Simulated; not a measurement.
Single-point calculation, with input and output: MnPt3 (part 2 of 2)

Continued. System: MnPt3 (4 atoms in the cell). Method: DFT r2SCAN, spin-orbit coupling, plane waves, PAW; cutoff 500 eV, 12×12×12 k-mesh, Gaussian smearing of 0.1 eV. The structure derives from an entry of the Crystallography Open Database. It belongs to a series of runs on one base structure; here: spin axis: c conventional axis.

Geometry of the input (Å; fractional positions):
```
3.8970  0.0000  0.0000
0.0000  3.8970  0.0000
0.0000  0.0000  3.8970
Mn 0.0000  0.0000  0.0000
Pt 0.0000  0.5000  0.5000
Pt 0.5000  0.0000  0.5000
Pt 0.5000  0.5000  0.0000
```

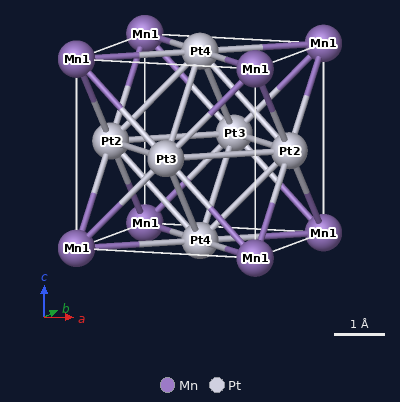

**Figure 1.** The input geometry (ball-and-stick view of the cell of the calculation, seen slightly off an axis; atoms are numbered from 1 in the order of the input). An atom can appear more than once, as a periodic image.

Output, continued
```
SCF iter   1: F=—  HF=-41450.260546 eV  |F-HF|=—  |Δ(HF+E_count)|=         —  Δρ=4.24e-1  dr2=1.53e2  dr2_τ=1.02e0  dr2_m=7.67e0  ethr=3.10e-3  |M|=1.88e0 ∫|m|=1.97e0 μB  |m|>n=0.0e0 m-floor=0.0e0 τ_xc=0.0e0  β_m=1.00  ⟨swp⟩=5.9  Hψ=69723  notcnv=0  defer=199
preconditioner: auto → Kerker (q_TF=auto, 2.799 Å⁻¹)  [metal: Δε(μ)=0.000 eV  Ē_g=7.423 eV  σ=0.100 eV  W_gap=0.00  n_scr=26 (ndim 8)  ℏωp=29.4 eV  f_vac=0.000  D(μ)=4.99/eV (n_scr^D=56)]
spin=Noncollinear: Kerker preconditioning applied to the charge; magnetization (m_x, m_y, m_z) channels mix plain (no charge-response kernel on spin).
SCF iter   2: F=—  HF=-41440.634962 eV  |F-HF|=—  |Δ(HF+E_count)|=    9.63e0  Δρ=2.33e-1  dr2=2.81e1  dr2_τ=8.05e-1  dr2_m=2.42e0  ethr=3.10e-3  |M|=3.00e0 ∫|m|=3.06e0 μB  |m|>n=0.0e0 m-floor=0.0e0 τ_xc=2.7e-3  β_m=1.00  ⟨swp⟩=4.0  Hψ=37355  notcnv=0  defer=1101  κ⁻¹=1.0e0(r=1)
SCF iter   3: F=—  HF=-41440.349942 eV  |F-HF|=—  |Δ(HF+E_count)|=   2.85e-1  Δρ=1.09e-1  dr2=1.67e0  dr2_τ=1.26e-1  dr2_m=1.60e0  ethr=3.10e-3  |M|=4.13e0 ∫|m|=4.31e0 μB  |m|>n=0.0e0 m-floor=0.0e0 τ_xc=1.2e-3  β_m=1.00  ⟨swp⟩=4.0  Hψ=35312  notcnv=0  defer=1253  κ⁻¹=1.1e-3(r=2)
SCF iter   4: F=—  HF=-41439.887205 eV  |F-HF|=—  |Δ(HF+E_count)|=   4.63e-1  Δρ=3.04e-2  dr2=3.21e-1  dr2_τ=1.41e-2  dr2_m=1.25e-1  ethr=2.43e-3  |M|=4.34e0 ∫|m|=4.62e0 μB  |m|>n=0.0e0 m-floor=0.0e0 τ_xc=2.8e-3  β_m=1.00  ⟨swp⟩=3.0  Hψ=33973  notcnv=0  defer=1288  κ⁻¹=1.2e-4(r=3)
SCF iter   5: F=—  HF=-41440.045208 eV  |F-HF|=—  |Δ(HF+E_count)|=   1.58e-1  Δρ=1.11e-2  dr2=4.45e-2  dr2_τ=1.76e-3  dr2_m=6.81e-3  ethr=4.65e-4  |M|=4.37e0 ∫|m|=4.71e0 μB  |m|>n=0.0e0 m-floor=0.0e0 τ_xc=4.9e-3  β_m=1.20  ⟨swp⟩=3.1  Hψ=28689  notcnv=0  defer=1305
Mixer restart at iter 5: flushing history
spin-set hold released at iteration 5 (site moments contracting): the magnetisation degrees of freedom join the quasi-Newton model from the next iteration; the mixer history was flushed
SCF iter   6: F=—  HF=-41440.272379 eV  |F-HF|=—  |Δ(HF+E_count)|=   2.27e-1  Δρ=8.67e-3  dr2=2.77e-2  dr2_τ=5.51e-4  dr2_m=1.64e-3  ethr=6.45e-5  |M|=4.42e0 ∫|m|=4.78e0 μB  |m|>n=0.0e0 m-floor=0.0e0 τ_xc=6.8e-3  β_m=1.20  ⟨swp⟩=2.2  Hψ=29651  notcnv=0  defer=1286  κ⁻¹=1.0e0(r=1)
SCF iter   7: F=—  HF=-41440.566499 eV  |F-HF|=—  |Δ(HF+E_count)|=   2.94e-1  Δρ=3.62e-3  dr2=5.12e-3  dr2_τ=7.50e-5  dr2_m=3.75e-4  ethr=4.01e-5  |M|=4.50e0 ∫|m|=4.89e0 μB  |m|>n=0.0e0 m-floor=0.0e0 τ_xc=1.1e-2  β_m=1.20  ⟨swp⟩=2.4  Hψ=30411  notcnv=0  defer=1284  κ⁻¹=1.6e-1(r=2)
SCF iter   8: F=—  HF=-41440.609352 eV  |F-HF|=—  |Δ(HF+E_count)|=   4.29e-2  Δρ=2.24e-3  dr2=1.84e-3  dr2_τ=5.08e-5  dr2_m=3.36e-5  ethr=7.42e-6  |M|=4.52e0 ∫|m|=4.92e0 μB  |m|>n=0.0e0 m-floor=0.0e0 τ_xc=1.2e-2  β_m=1.20  ⟨swp⟩=2.2  Hψ=30663  notcnv=0  defer=1303  κ⁻¹=3.0e-2(r=3)
SCF iter   9: F=—  HF=-41440.615094 eV  |F-HF|=—  |Δ(HF+E_count)|=   5.74e-3  Δρ=1.06e-3  dr2=5.01e-4  dr2_τ=1.03e-5  dr2_m=3.15e-5  ethr=2.67e-6  |M|=4.52e0 ∫|m|=4.92e0 μB  |m|>n=0.0e0 m-floor=0.0e0 τ_xc=1.2e-2  β_m=1.20  ⟨swp⟩=2.0  Hψ=29162  notcnv=0  defer=1303  κ⁻¹=1.2e-2(r=4)
SCF iter  10: F=—  HF=-41440.614397 eV  |F-HF|=—  |Δ(HF+E_count)|=   6.98e-4  Δρ=8.03e-4  dr2=2.27e-4  dr2_τ=5.82e-6  dr2_m=3.73e-6  ethr=7.25e-7  |M|=4.52e0 ∫|m|=4.91e0 μB  |m|>n=0.0e0 m-floor=0.0e0 τ_xc=1.2e-2  β_m=1.20  ⟨swp⟩=2.0  Hψ=27529  notcnv=0  defer=1303  κ⁻¹=2.9e-3(r=5)
SCF iter  11: F=—  HF=-41440.615617 eV  |F-HF|=—  |Δ(HF+E_count)|=   1.22e-3  Δρ=2.94e-4  dr2=3.70e-5  dr2_τ=1.23e-6  dr2_m=4.09e-6  ethr=3.29e-7  |M|=4.51e0 ∫|m|=4.90e0 μB  |m|>n=0.0e0 m-floor=0.0e0 τ_xc=1.1e-2  β_m=1.20  ⟨swp⟩=2.0  Hψ=27665  notcnv=0  defer=1303  κ⁻¹=2.2e-4(r=6)
SCF iter  12: F=—  HF=-41440.615782 eV  |F-HF|=—  |Δ(HF+E_count)|=   1.65e-4  Δρ=1.67e-4  dr2=1.23e-5  dr2_τ=2.37e-7  dr2_m=2.46e-6  ethr=5.36e-8  |M|=4.51e0 ∫|m|=4.91e0 μB  |m|>n=0.0e0 m-floor=0.0e0 τ_xc=1.1e-2  β_m=1.20  ⟨swp⟩=2.0  Hψ=28170  notcnv=0  defer=1298  κ⁻¹=9.4e-5(r=7)
SCF iter  13: F=—  HF=-41440.615804 eV  |F-HF|=—  |Δ(HF+E_count)|=   2.23e-5  Δρ=1.22e-4  dr2=4.81e-6  dr2_τ=8.13e-8  dr2_m=3.51e-7  ethr=1.79e-8  |M|=4.51e0 ∫|m|=4.91e0 μB  |m|>n=0.0e0 m-floor=0.0e0 τ_xc=1.1e-2  β_m=1.20  ⟨swp⟩=2.0  Hψ=27527  notcnv=0  defer=1298  κ⁻¹=2.5e-5(r=8)
SCF iter  14: F=—  HF=-41440.615824 eV  |F-HF|=—  |Δ(HF+E_count)|=   1.96e-5  Δρ=5.19e-5  dr2=9.94e-7  dr2_τ=1.33e-8  dr2_m=7.22e-8  ethr=6.97e-9  |M|=4.51e0 ∫|m|=4.91e0 μB  |m|>n=0.0e0 m-floor=0.0e0 τ_xc=1.1e-2  β_m=1.20  ⟨swp⟩=2.0  Hψ=28018  notcnv=0  defer=1300  κ⁻¹=1.7e-5(r=8)
SCF iter  15: F=—  HF=-41440.615826 eV  |F-HF|=—  |Δ(HF+E_count)|=   1.73e-6  Δρ=2.47e-5  dr2=1.04e-7  dr2_τ=6.92e-9  dr2_m=9.08e-9  ethr=1.44e-9  |M|=4.51e0 ∫|m|=4.91e0 μB  |m|>n=0.0e0 m-floor=0.0e0 τ_xc=1.1e-2  β_m=1.20  ⟨swp⟩=2.0  Hψ=28714  notcnv=0  defer=1300  κ⁻¹=3.3e-5(r=8)
SCF iter  16: F=—  HF=-41440.615826 eV  |F-HF|=—  |Δ(HF+E_count)|=   2.84e-7  Δρ=1.71e-5  dr2=4.89e-8  dr2_τ=3.18e-9  dr2_m=4.01e-9  ethr=1.51e-10  |M|=4.51e0 ∫|m|=4.91e0 μB  |m|>n=0.0e0 m-floor=0.0e0 τ_xc=1.1e-2  β_m=1.20  ⟨swp⟩=2.0  Hψ=28421  notcnv=0  defer=1300  κ⁻¹=1.7e-5(r=8)
SCF iter  17: F=—  HF=-41440.615826 eV  |F-HF|=—  |Δ(HF+E_count)|=   3.84e-7  Δρ=9.42e-6  dr2=3.37e-8  dr2_τ=9.47e-10  dr2_m=1.73e-9  ethr=7.09e-11  |M|=4.51e0 ∫|m|=4.91e0 μB  |m|>n=0.0e0 m-floor=0.0e0 τ_xc=1.1e-2  β_m=1.20  ⟨swp⟩=2.0  Hψ=28727  notcnv=0  defer=1300  κ⁻¹=6.9e-6(r=8)
SCF iter  18: F=—  HF=-41440.615826 eV  |F-HF|=—  |Δ(HF+E_count)|=   7.08e-8  Δρ=5.67e-6  dr2=1.28e-8  dr2_τ=2.82e-10  dr2_m=3.15e-10  ethr=4.88e-11  |M|=4.51e0 ∫|m|=4.91e0 μB  |m|>n=0.0e0 m-floor=0.0e0 τ_xc=1.1e-2  β_m=1.20  ⟨swp⟩=2.0  Hψ=27323  notcnv=0  defer=1300  κ⁻¹=1.0e-5(r=8)
SCF iter  19: F=—  HF=-41440.615826 eV  |F-HF|=—  |Δ(HF+E_count)|=   3.51e-8  Δρ=2.50e-6  dr2=2.59e-9  dr2_τ=4.35e-11  dr2_m=6.93e-11  ethr=1.86e-11  |M|=4.51e0 ∫|m|=4.91e0 μB  |m|>n=0.0e0 m-floor=0.0e0 τ_xc=1.1e-2  β_m=1.20  ⟨swp⟩=2.0  Hψ=27712  notcnv=0  defer=1300  κ⁻¹=1.2e-5(r=8)
SCF iter  20: F=—  HF=-41440.615826 eV  |F-HF|=—  |Δ(HF+E_count)|=   5.17e-9  Δρ=7.93e-7  dr2=2.31e-10  dr2_τ=6.61e-12  dr2_m=1.44e-11  ethr=3.75e-12  |M|=4.51e0 ∫|m|=4.91e0 μB  |m|>n=0.0e0 m-floor=0.0e0 τ_xc=1.1e-2  β_m=1.20  ⟨swp⟩=2.0  Hψ=27181  notcnv=0  defer=1300  κ⁻¹=1.5e-5(r=8)
SCF iter  21: F=—  HF=-41440.615826 eV  |F-HF|=—  |Δ(HF+E_count)|=  4.07e-10  Δρ=4.64e-7  dr2=6.92e-11  dr2_τ=1.57e-12  dr2_m=1.41e-12  ethr=1.00e-12  |M|=4.51e0 ∫|m|=4.91e0 μB  |m|>n=0.0e0 m-floor=0.0e0 τ_xc=1.1e-2  β_m=1.20  ⟨swp⟩=12.7  Hψ=97835  notcnv=0  κ⁻¹=8.3e-6(r=8)
SCF iter  22: F=-41440.615826 eV  HF=-41440.615826 eV  |F-HF|=3.64e-11  |Δ(HF+E_count)|=  3.35e-10  Δρ=2.33e-7  dr2=1.51e-11  dr2_τ=5.80e-13  dr2_m=1.30e-12  ethr=1.00e-12  |M|=4.51e0 ∫|m|=4.91e0 μB  |m|>n=0.0e0 m-floor=0.0e0 τ_xc=1.1e-2  ⟨swp⟩=5.7  Hψ=72395  notcnv=0
SCF 1 converged in 22 iterations: F = -41440.615826 eV  dr2 = 1.51e-11
  greatest PAW one-centre occupation: 1.001 electrons in one spin orbital (limit 2), on the Mn atom at site 0 (counted from 0), in its partial waves of l = 1
SCF converged after 22 iterations
Stability not checked: this state was not tested for a lower state beside it, because the mixer in use, unlike msr1, does not test its closes by its own steps (another_mixer; see scf.mixing.algorithm and scf.lower_state_search)
Magnetization: |M| = 4.5112 μB,  M = (+0.0000, -0.0000, +4.5112) μB
Absolute magnetization: 4.9137 μB (∫|m|, with the PAW one-centre terms)
  site 0: m = (+0.0000, -0.0000, +4.0203) μB, |m| = 4.0203 μB  (R = 1.14 Å)
  site 1: m = (+0.0000, -0.0000, +0.1862) μB, |m| = 0.1862 μB  (R = 1.14 Å)
  site 2: m = (-0.0000, +0.0000, +0.1862) μB, |m| = 0.1862 μB  (R = 1.14 Å)
  site 3: m = (-0.0000, -0.0000, +0.1848) μB, |m| = 0.1848 μB  (R = 1.14 Å)
Free energy (F): -41440.615826 eV
Harris-Foulkes:  -41440.615826 eV  (|F-HF|=3.64e-11)
Internal energy: -41440.600447 eV  (E = F + TS)
E sigma→0 (E₀):  -41440.608137 eV
Entropy (-TS):   -0.015379 eV (-3.845 meV/atom)
Fermi energy:    21.386893 eV
--- Per-component energies (eV) ---
  E_band       = -715.966939
  E_kinetic    = 2215.776703
  E_local      = -6246.348310  (includes V_loc(G=0)·N_el)
  E_nonlocal   = 818.436339
  E_hartree    = 2397.823019
  E_xc         = -861.541046
  E_vxc        = -1176.894741  (∫ρ·V_xc dr)
  E_paw        = -29653.387385  (= ΣΔE_a)
  E_vpaw       = -1198.877040  (= ΣTr[D̂ρ^β])
  E_aug_tail   = 0.000438  (compensation charges beyond the density's cutoff)
  E_vtau       = 76.293535  (kinetic-family band-sum trace: ∫τ·v_τ [+ j·A + Jᵃ·Aᵃ] dr)
  E_ewald      = -10110.331814
  E_core_change = -1.028392  (= ΣΔE_core)
  E_smearing   = -0.015379  (= −TS)
  E_closure    = -0.000000  (closes the sum)
  Σ components = -41440.615826   (vs F -41440.615826, Δ=0.00e0)
--- Forces (eV/Å), atoms counted from 1 ---
  atom   1  Mn     0.00000000    -0.00000000     0.00000000
  atom   2  Pt    -0.00000000     0.00000000     0.00000000
  atom   3  Pt     0.00000000     0.00000000     0.00000000
  atom   4  Pt     0.00000000     0.00000000     0.00000000
  max |Σ_I F_I| component: 2.43e-17 eV/Å
--- Stress (GPa, compression-positive) ---
        1.521551       0.000000       0.000000
        0.000000       1.521551       0.000000
        0.000000       0.000000       1.503381
  P = ⅓ Tr σ = 1.5155 GPa (15.155 kbar)
--- Band table (eV; the first three rows and the last of 196) ---
  k-point 0: bands = ["-79.0731", "-79.0320", "-79.0301", "-78.9082", "-78.8661", "-78.8648", "-63.3654", "-57.7120", "-43.6455", "-43.6428", "-43.5815", "-43.5811", "-43.5207", "-43.4573", "-31.3376", "-30.9270", "-30.4436", "-29.1035", "-29.0318", "-28.9490", "-28.9008", "-28.8851", "-28.8326", "-28.7385", "-28.6823", "-28.6658", "-28.6134", "-28.5443", "-28.4742", "-25.5706", "-25.1685", "-24.8110", "11.2592", "11.2953", "14.0554", "14.1585", "14.5541", "14.5713", "14.7346", "14.7655", "14.8118", "14.9763", "15.1029", "15.1111", "15.1696", "15.2046", "17.4379", "17.5257", "17.7280", "18.2090", "18.6314", "18.7807", "19.4452", "19.5125", "20.3383", "20.4009", "20.6622", "20.6660", "20.7008", "20.7054", "20.7518", "21.4836", "21.6043", "21.7065", "21.8046", "22.1121", "22.3235", "22.3955", "22.5345", "22.8825", "22.8906", "22.9006", "22.9106", "23.5851", "23.6224", "24.4068", "24.4133", "24.8260", "24.8475", "24.8589", "30.1646", "30.1653", "30.8051", "30.8055"]
  k-point 1: bands = ["-79.0725", "-79.0320", "-79.0307", "-78.9076", "-78.8661", "-78.8655", "-63.3654", "-57.7120", "-43.6455", "-43.6410", "-43.5815", "-43.5792", "-43.5226", "-43.4592", "-31.3374", "-30.9268", "-30.4435", "-29.1012", "-29.0256", "-28.9452", "-28.8970", "-28.8828", "-28.8326", "-28.7392", "-28.6861", "-28.6657", "-28.6207", "-28.5513", "-28.4769", "-25.5709", "-25.1692", "-24.8111", "11.3536", "11.3894", "14.1157", "14.2186", "14.6025", "14.6198", "14.7889", "14.8132", "14.8518", "15.0341", "15.1368", "15.1546", "15.2235", "15.2556", "17.4717", "17.4817", "17.7591", "18.2054", "18.5930", "18.7758", "19.4589", "19.4700", "20.2265", "20.3872", "20.4334", "20.5739", "20.6019", "20.6156", "20.6839", "21.2092", "21.3999", "21.4069", "21.6079", "21.8316", "21.8725", "22.0500", "22.2616", "22.7179", "22.7522", "23.4550", "23.5052", "23.6491", "23.9484", "24.3758", "24.4084", "24.8458", "24.9909", "25.0791", "30.1141", "30.3490", "30.6897", "31.0588"]
  k-point 2: bands = ["-79.0707", "-79.0325", "-79.0320", "-78.9057", "-78.8673", "-78.8661", "-63.3654", "-57.7120", "-43.6455", "-43.6356", "-43.5815", "-43.5738", "-43.5281", "-43.4648", "-31.3369", "-30.9263", "-30.4430", "-29.0953", "-29.0072", "-28.9341", "-28.8850", "-28.8766", "-28.8327", "-28.7416", "-28.6965", "-28.6651", "-28.6421", "-28.5717", "-28.4845", "-25.5717", "-25.1709", "-24.8116", "11.6317", "11.6667", "14.2878", "14.3911", "14.6882", "14.7996", "14.9414", "14.9500", "14.9791", "15.1757", "15.2193", "15.3077", "15.3840", "15.4303", "17.3533", "17.5697", "17.8393", "18.1850", "18.4990", "18.7482", "19.3467", "19.4975", "19.7366", "19.8123", "20.1994", "20.3080", "20.3899", "20.4001", "20.5865", "20.6192", "20.6246", "21.1245", "21.1984", "21.2727", "21.5317", "21.6801", "21.7823", "22.0479", "22.3069", "23.6579", "23.6671", "24.2453", "24.2939", "24.5471", "24.8534", "24.9669", "25.5812", "25.8326", "29.9740", "30.2743", "30.3953", "31.3174"]
  k-point 195: bands = ["-79.0459", "-79.0459", "-79.0431", "-78.8803", "-78.8802", "-78.8783", "-63.3653", "-57.7118", "-43.6062", "-43.6054", "-43.6029", "-43.5425", "-43.5422", "-43.5407", "-31.3446", "-30.9324", "-30.4442", "-29.0769", "-29.0150", "-28.9681", "-28.9620", "-28.8280", "-28.8026", "-28.7847", "-28.7599", "-28.6269", "-28.6040", "-28.5195", "-28.5190", "-25.5688", "-25.1693", "-24.8136", "14.1187", "14.1447", "14.1767", "14.2598", "14.3708", "14.3886", "14.4028", "14.4730", "16.8091", "16.8415", "16.8917", "16.9416", "17.5029", "17.5483", "17.7044", "17.7955", "17.8445", "17.8948", "17.9831", "18.4182", "18.4423", "18.5005", "19.3850", "19.3929", "20.3435", "20.5194", "20.5538", "20.5700", "20.5910", "20.6123", "20.6778", "20.6884", "20.6912", "20.8963", "21.0773", "21.2061", "21.2911", "21.3954", "21.4334", "21.6385", "21.8121", "21.8887", "21.9756", "23.7868", "23.9757", "24.1647", "24.5891", "24.5911", "26.7961", "26.9284", "27.0666", "27.8769"]
--- Löwdin populations: 4 sites ---
  site symbol       q [e]
     0     Mn     14.3631
     1     Pt     17.9808
     2     Pt     17.9808
     3     Pt     17.9814
  spilling = 0.010056 (of n_electrons = 69.000000)
```

File populations.tsv
```
# site	symbol	l	j	q
# orbitals = lowdin
# n_electrons = 69.000000
# spilling = 0.010056
0	Mn	0_3S	0.5	1.999189
0	Mn	0_4S	0.5	0.825886
0	Mn	1_3P	0.5	1.999600
0	Mn	1_3P	1.5	3.998925
0	Mn	2_3D	1.5	2.230088
0	Mn	2_3D	2.5	3.309399
1	Pt	0_5S	0.5	1.983956
1	Pt	0_6S	0.5	1.028994
1	Pt	1_5P	0.5	1.999325
1	Pt	1_5P	1.5	3.997288
1	Pt	2_5D	1.5	3.722080
1	Pt	2_5D	2.5	5.249148
2	Pt	0_5S	0.5	1.983956
2	Pt	0_6S	0.5	1.028994
2	Pt	1_5P	0.5	1.999325
2	Pt	1_5P	1.5	3.997288
2	Pt	2_5D	1.5	3.722080
2	Pt	2_5D	2.5	5.249148
3	Pt	0_5S	0.5	1.983958
3	Pt	0_6S	0.5	1.029067
3	Pt	1_5P	0.5	1.999326
3	Pt	1_5P	1.5	3.997286
3	Pt	2_5D	1.5	3.721209
3	Pt	2_5D	2.5	5.250600
```

Summary

| quantity | value |
| --- | --- |
| outcome | converged |
| space group (tolerance 0.01 Å) | Pm-3m (221) |
| electrons treated | 69 |
| free energy | −41440.6158 eV |
| Fermi energy | 21.387 eV |
| gap on the k-point mesh | none (metallic) |
| net moment of the cell | 4.51 μB |
| integrated absolute moment | 4.91 μB |
| pressure | 1.52 GPa |
| largest force (length of the vector) | under 0.001 eV/Å |
| hardware | 1 thread of Intel Xeon (Granite Rapids), 32 GiB of memory available, shared host |
| wall time | 10 min |
| peak memory | 2.1 GiB |

Remarks

The electronic state found may not be the lowest one.
